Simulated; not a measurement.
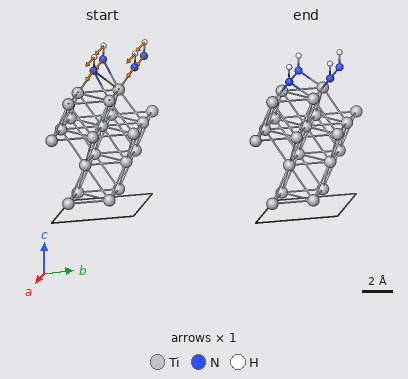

The structure of a slab of composition Ti₄HN (cut from the Fm-3m phase) before (left) and after (right) a constrained relaxation, at one scale. The orange arrows give the displacements, at their true length.

The picture is a ball-and-stick view of the 2 × 2 repeat of the cell, outlined in the plane, without the vacuum, seen slightly off an axis.

Case: NH put at a bridge Ti-Ti site. The slab is the (1 1 1) face of Ti with NH on it. 2 atoms are held fixed.

Level of theory: DFT PBEsol, scalar-relativistic, plane waves, PAW.

Input
```yaml
crystal:
  lattice:
    - [2.8679135953, 0.0, 0.0]
    - [-1.4339567976, 2.4836860294, 0.0]
    - [0.0, 0.0, 27.0249249348]
  atoms:
    - { symbol: Ti, position: [0.6666666667, 0.3333333333, 0.3145244629] }
    - { symbol: Ti, position: [0.3333333333, 0.6666666667, 0.401171943] }
    - { symbol: Ti, position: [0.0, 0.0, 0.4892284636] }
    - { symbol: Ti, position: [0.6666666667, 0.3333333333, 0.5701987942] }
    - { symbol: "N", position: [0.1666666667, -0.1666666667, 0.6375440321] }
    - { symbol: H, position: [0.2468479839, -0.1330166218, 0.6745469101] }
basis:
  ecutwfc: 420
kpoints:
  mp_grid: { grid: [12, 12, 1] }
hamiltonian:
  xc: pbesol
scf:
  occupations: { method: gaussian, width: 0.1 }
output:
  forces: true
  eigenvalues: true
  write_density: true
  write_potential: true
  elf: true
  volumetric_format: npy
relax:
  adjacent_minimum: "off"
  f_tol: 0.03
  max_steps: 70
  constraints: [{ sites: [0, 1] }]
efield:
  axis: 3
  dipole_correction: true
  ramp_width: 0.04
```

Launched with:
```bash
dft run input.yaml --threads 2 --pin off --max-ram 5120MiB --backend cpu --events-out ev --progress --plain --runs-dir out
```

**Describe what moved and what it gained.**

The largest move is that of N5, 1.03 Å at 54° to the normal (−c side). Largest moves by element: N 1.03 Å, H 0.93 Å, Ti 0.14 Å. The cell doesn't change. Near-neighbour distances that change, for instance: Ti4–N5 3.079 → 1.973 Å, Ti4–N5 (another image) 3.079 → 3.479 Å, Ti4–N5 (another image) 2.317 → 1.971 Å, Ti3–Ti4 2.744 → 2.874 Å. New near contacts form, among them: Ti4–N5 (3.08 → 1.97 Å). Among the angles between lasting bonds that change: Ti4–N5–H6 150.4° → 121.8°, Ti4–N5–Ti4 76.5° → 93.4°, Ti4–N5–H6 132.2° → 123.3°. The energy falls by 2.663 eV per cell of the calculation in 10 geometry steps. The largest force component left free by the constraints goes from 5.2 to 0.012 eV/Å. Cost: 5.5 min on 2 threads of Arm Neoverse V1, with other jobs on the host, peak memory 0.73 GiB.

Limits of the set-up: the periodic images lie only 2.9 Å apart, so the values are limited by the cell's size.
